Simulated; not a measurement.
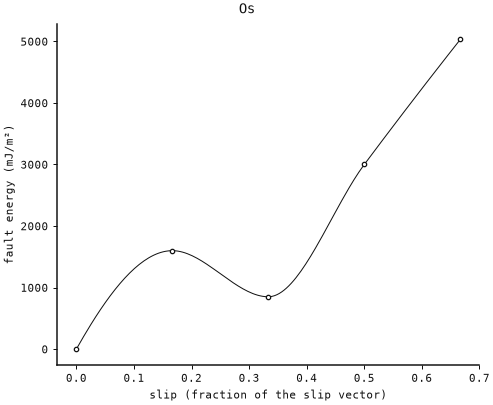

The figure shows the fault energy against slip for Os, space group P6_3/mmc (No. 194).

The given structure:
```xyz
6
Lattice="-2.7528 0.0000 0.0000 -1.3764 -2.3840 0.0000 0.0000 0.0000 13.0526" Properties=species:S:1:pos:R:3 pbc="T T T"
Os   -1.3764   -0.7947   11.9651
Os   -1.3764   -0.7947    3.2634
Os   -1.3764   -0.7947    7.6142
Os   -2.7528   -1.5893    1.0879
Os   -2.7528   -1.5893    5.4388
Os   -2.7528   -1.5893    9.7897
```

Computed with an electronic-structure code: rigid slide of a crystal across a plane by tilting cell vector c, one fault a cell, unrelaxed, by plane-wave density functional theory with PAW datasets, free energies less that of the undisturbed cell; scalar-relativistic. Level: PBE, no spin polarisation.

```json
{"setting": "wave cutoff", "value": "420 eV"}
{"setting": "k mesh", "value": "24×24×5"}
{"setting": "occupations", "value": "Gaussian"}
{"setting": "smearing width", "value": "0.15 eV"}
{"setting": "k shift", "value": "(0, 0, 0) (mesh steps)"}
{"setting": "start", "value": "relaxed"}
{"setting": "height of the cut", "value": "0 (fraction of cell vector c)"}
{"setting": "slip vector", "value": "(1, 1) (multiples of cell vectors a and b)"}
```

> How high is the barrier to slip, and is there a metastable fault?

The highest fault energy among the points, a lower bound to the barrier to rigid slip along this vector, is 5030 mJ/m² at slip 0.667; a local minimum of 850 mJ/m² at slip 0.333 lies on this line, which needn't make it a metastable fault.

Time and hardware: 5 of the runs behind this (PBE single point; inputs of 6 atoms) needed 18 s to 1.7 min of wall time each (median 72 s), on 2 threads of Arm Neoverse V2. Launch command: `dft run input.yaml --threads 2 --pin off --max-ram 5120MiB --backend cpu --events-out ev --progress --plain --runs-dir out`. The hosts were shared, and the program was a development build.
